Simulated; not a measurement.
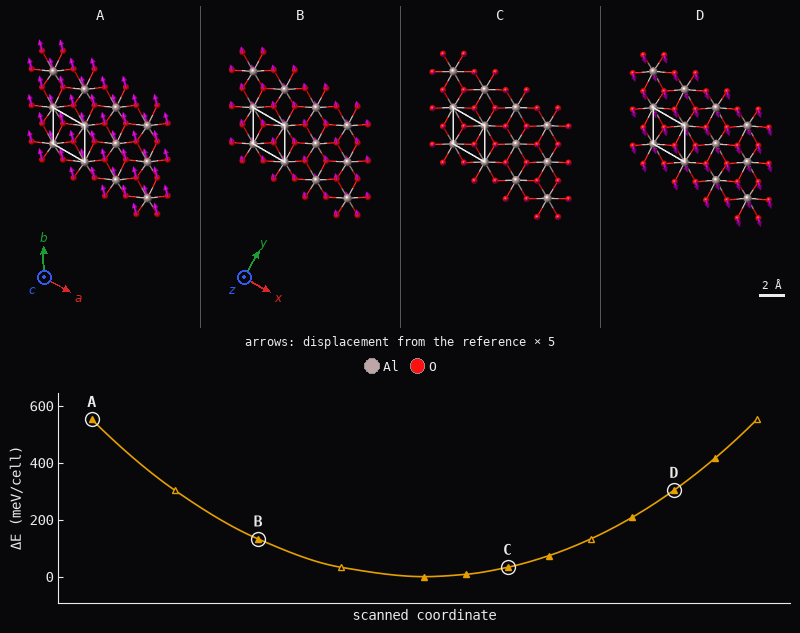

Frames of a one-coordinate scan of a crystal of Al2O3 (P-3m1). Hollow markers are points alike by symmetry, not computed again. The picture is a ball-and-stick view of the cell of the calculation, repeated 3 × 2 × 1 with one cell outlined, seen along the c axis. Purple arrows: displacements from the reference.

The calculation used DFT PBE+D3(BJ), scalar-relativistic, plane waves, PAW. (plane-wave cutoff 420 eV; k-point mesh 12 × 12 × 4; occupations gaussian; smearing width 0.05 eV; no spin polarisation). Energies (free energies at the smearing named) are counted from the relaxed crystal.

**What is being scanned?**

The whole O sublattice is shifted rigidly, along Cartesian [1 -1 0], all else fixed. In the frames the displacement is −0.20 Å (A), −0.10 Å (B), 0.05 Å (C), 0.15 Å (D). The lowest computed point lies at the displacement 0.00 Å (0 meV/cell). At the ends of the scan the energy is 552 meV/cell (−0.20 Å) and 552 meV/cell (0.20 Å). The curvature at zero is about 26 eV/Å² per cell. The well is symmetric. At the highest point the shortest interatomic distance is 1.65 Å, against 1.67 Å in the reference. The distortion takes the space group from P-3m1 to P1.

Timing: 9 of the runs behind this (PBE+D3(BJ) single point; inputs of 5 atoms) needed 4.7 to 26 s of wall time each (median 23 s), on one thread of Arm Neoverse V2. Launch command: `dft run input.yaml --threads 1 --pin off --max-ram 2560MiB --backend cpu --events-out ev --progress --plain --runs-dir out`. The hosts were shared with other jobs. The program was a development build.
